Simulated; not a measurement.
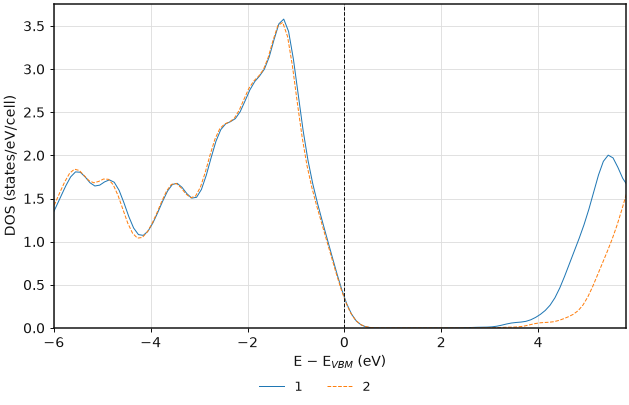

Total densities of states of AlGaN₂, space group P3m1 (No. 156), 4 atoms in the cell (a = 3.145 Å, c = 5.097 Å (hexagonal axes)), by two methods on the same cell. The DOS curves are built from the levels of the k mesh with Gaussians 0.55 eV wide, which also blur the band edges; ripples of that width can come from the mesh. Each is counted from its own valence-band top.

**Which curve is which? The methods: PBEsol, r2SCAN.**

1 is PBEsol; 2 is r2SCAN. PBEsol gives a gap of 2.82 eV and r2SCAN gives a gap of 3.37 eV.

Settings. PBEsol: built-in PAW, no spin polarisation, no spin-orbit coupling, 10×10×5 k mesh, 420 eV cutoff, Fermi-Dirac smearing of 0.05 eV. r2SCAN: built-in PAW, no spin polarisation, no spin-orbit coupling, 10×10×5 k mesh, 500 eV cutoff, Fermi-Dirac smearing of 0.05 eV.

Gaps are the smallest over all k points computed. The PAW data sets were made with another functional. LDA, GGA and most meta-GGA functionals understate gaps. The cell comes from a database of computed structures, and whether it is the stable form of this composition wasn't checked.

Wall-clock times with 4 atoms in the input: PBEsol band structure, 6.6 s; r2SCAN band structure, 15 s. They ran on one thread of Intel Xeon at 2.3 GHz. Each time covers all that its run computed. The hosts were shared, and the program was a development build.
